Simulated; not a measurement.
GaCo

```xyz
2
Lattice="2.9159 0.0000 0.0000 0.0000 2.9159 0.0000 0.0000 0.0000 2.9159" Properties=species:S:1:pos:R:3 pbc="T T T"
Ga    1.4579    1.4579    1.4579
Co    0.0000    0.0000    0.0000
```

Space group Pm-3m; computed pressure about −19 GPa in this cell; the program warned that a starting moment wasn't kept; spin-polarised, but the moments vanished.

Level of theory: DFT, LDA, PAW with the program's default frozen-core files, scalar-relativistic.

Question: What will maps of the valence pseudo-density and electron localisation function show?

Answer: Ga–Co (2.53 Å): the density is about 0.31 e/Å³ at the midpoint; the ELF is about 0.30 at the midpoint.

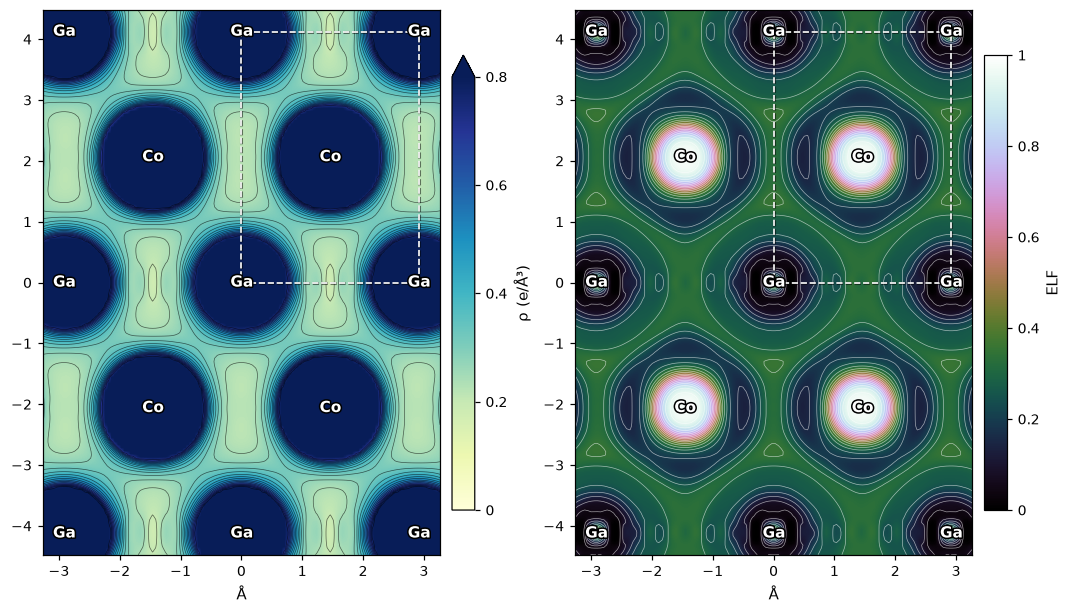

Computed valence pseudo-density and electron localisation function on the (011) plane of the conventional cell, in this order. 

The density is the valence pseudo-density of a PAW calculation; it isn't the true density close to the nuclei.

Time and hardware: the run behind this (2 atoms in its input) needed 6.1 s of wall time on one thread of Intel Xeon at 2.6 GHz (Ice Lake), with a peak memory of 0.38 GiB. The host was shared, and the program was a development build.
